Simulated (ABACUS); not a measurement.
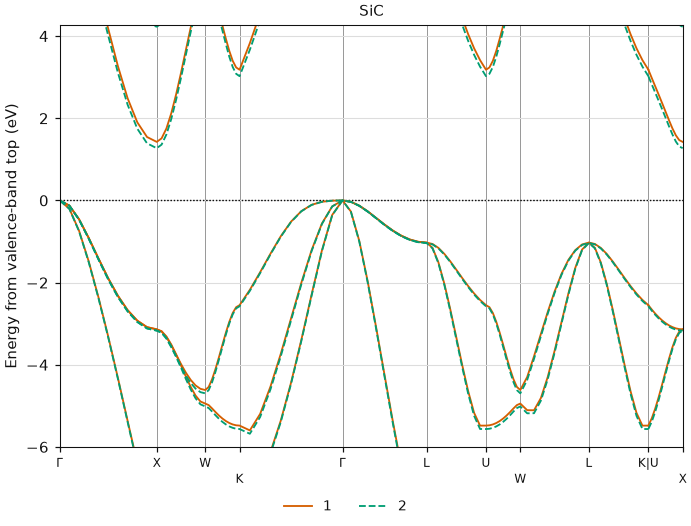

Band structures of zincblende SiC, space group F-43m, 2 atoms in the primitive cell (cubic a = 4.358 Å), by two methods on the same cell. Each is counted from its own valence-band top.

### Which curve is which? The methods: WC, TM.

1 is TM; 2 is WC. TM gives a gap of 1.42 eV along the path and WC gives a gap of 1.27 eV along the path.

Settings. TM: SG15 ONCV 1.2 PBE, no spin polarisation, no spin-orbit coupling, 1293 eV cutoff, Fermi-Dirac smearing of 0.05 eV (ABACUS). WC: SG15 ONCV 1.2 PBE, no spin polarisation, no spin-orbit coupling, 1116 eV cutoff, Fermi-Dirac smearing of 0.05 eV (ABACUS 3.10.1).

The density is read from an earlier self-consistent run, whose mesh may be coarse. The potentials were made for another functional. LDA, GGA and most meta-GGA functionals understate gaps.

Of two timed runs behind this (inputs of 2 atoms), the shorter took 4.8 s of wall time and the longer 22 s, on 4 MPI ranks of Intel Xeon Platinum 8488C (Sapphire Rapids). Launch command: `OMP_NUM_THREADS=1 mpirun -np 4 abacus > log`. The hosts were shared, so the times are rough.
